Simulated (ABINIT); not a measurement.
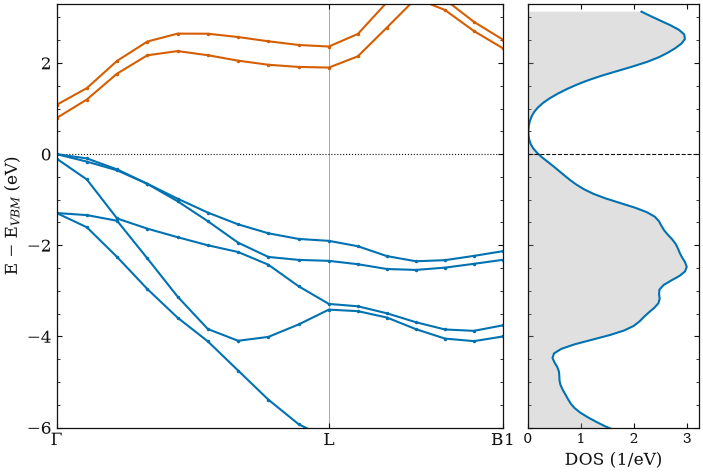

Band structure and density of states. Energies are counted from the top of the valence band. The DOS curve is built from the levels of the k mesh with Gaussians 0.55 eV wide, which also blur the band edges; ripples of that width can come from the mesh.

System: Ga₂AsP, space group R3m, 4 atoms in the primitive cell; a = 3.930 Å, c = 19.252 Å (hexagonal axes).

Level of theory: LDA, JTH PAW LDA v2.0, no spin polarisation, no spin-orbit coupling, 8×8×8 k mesh, 544 eV cutoff; code ABINIT.

Question: What does the band structure say about the gap?

Answer: The material is gapped. The gap along this path is 0.79 eV and direct: both edges lie at Γ.

Question: How many bands meet at the valence-band top?

Answer: Two bands meet at the valence-band top at Γ: it is doubly degenerate (spin aside). The next level lies only 0.10 eV lower.

Question: What are the direct gaps at L, Γ and B1?

Answer: The direct gaps are 3.80 eV at L, 0.79 eV at Γ and 4.45 eV at B1.

Spin-orbit coupling is left out, which matters for As. LDA, GGA and most meta-GGA functionals understate gaps. The cell comes from a database of computed structures, and whether it is the stable form of this composition wasn't checked. In reduced coordinates of the cell that was run, L is (0.5, 0, 0) and B1 is (0.5, 0.188, −0.188).

Run time: the LDA band structure behind this (4 atoms in its input) took 8.5 min of wall time on one thread of Arm Neoverse V1. The command was `abinit run.abi > log 2>&1`. The host was shared, so the time is rough.
